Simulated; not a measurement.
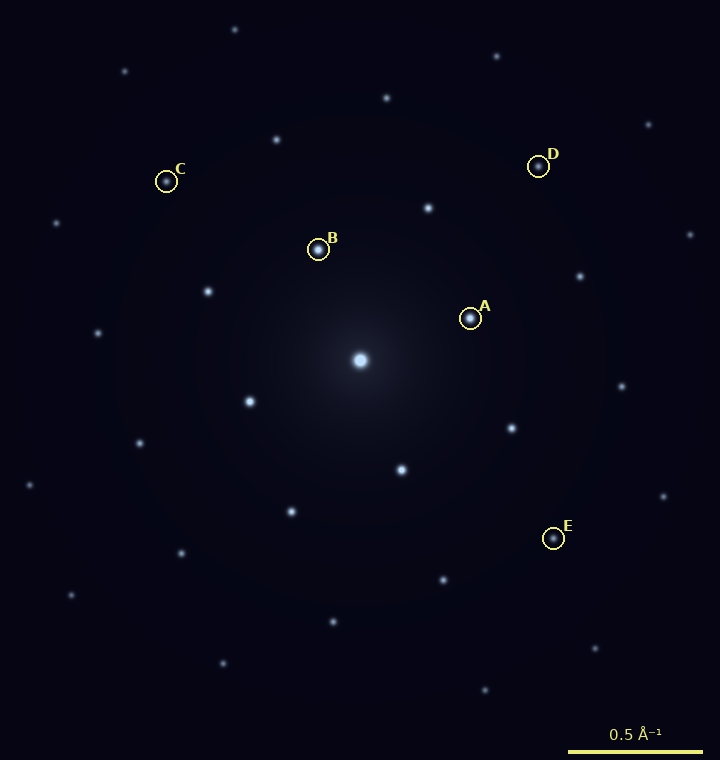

Kinematic zone-axis pattern, calculated for 300 keV electrons with B = 0.5 Å². The zone axis points towards the electron source and the pattern is seen from the source side.

Crystal: Si2W, space group I4/mmm (No. 139), a = 3.203 Å, c = 7.813 Å. Structure: the end point of a relaxation with DFT PBEsol, scalar-relativistic, plane waves, PAW.

Spot A is indexed -1 -1 0 and spot B 1 -1 0.

### What are the indices of the remaining marked spots?

C = −A + 2B = 3 -1 0 (d = 1.013 Å). D = 2A + B = -1 -3 0 (d = 1.013 Å). E = A − 2B = -3 1 0 (d = 1.013 Å).

### Give [uvw].

The cross product of A and B is parallel to [001]; every spot obeys hu + kv + lw = 0.

### What are the spacings of A and B and the angle between them?

d(A) = 2.265 Å, d(B) = 2.265 Å, and the angle is 90.0°.

The PBEsol cell relaxation behind this (3 atoms in its input) needed 9.8 s on 8 threads (processor not recorded). Command: `dft run input.yaml --threads 8 --pin off --max-ram 12288MiB --backend cpu --events-out ev --progress --plain --runs-dir out`. The program was a development build.
